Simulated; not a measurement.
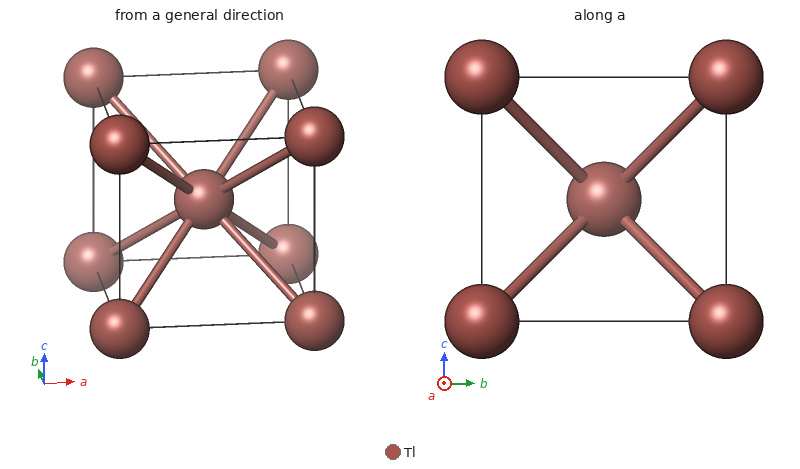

Shown here is a ball-and-stick view of the crystal, taken from a general direction and along the a axis. The drawn cell (a repeat of the simulation cell) is drawn as a box.

Treated as bonds: Tl–Tl up to 3.54 Å (cut-off distances).

**How many atoms does the box hold, once sharing is allowed for?**

2 (thallium), counting shared atoms by their share.

**What is Tl bonded to?**

Each Tl has eight Tl in a cubic arrangement.

**If the small displacements are ignored, what structure is it?**

Strictly the space group is Fmmm (No. 69, within 0.01 Å). It is a distorted form of a body-centred cubic structure, space group Im-3m (No. 229) within 0.25 Å: body-centred cubic (W type).

Provenance: a structure as deposited in the Crystallography Open Database. The cell was then strained or its atoms displaced on purpose. It was run through an electronic-structure code as a DFT input.

Run time: the run behind this took 14 s (wall time) on one thread (processor not recorded). The program was a development build.
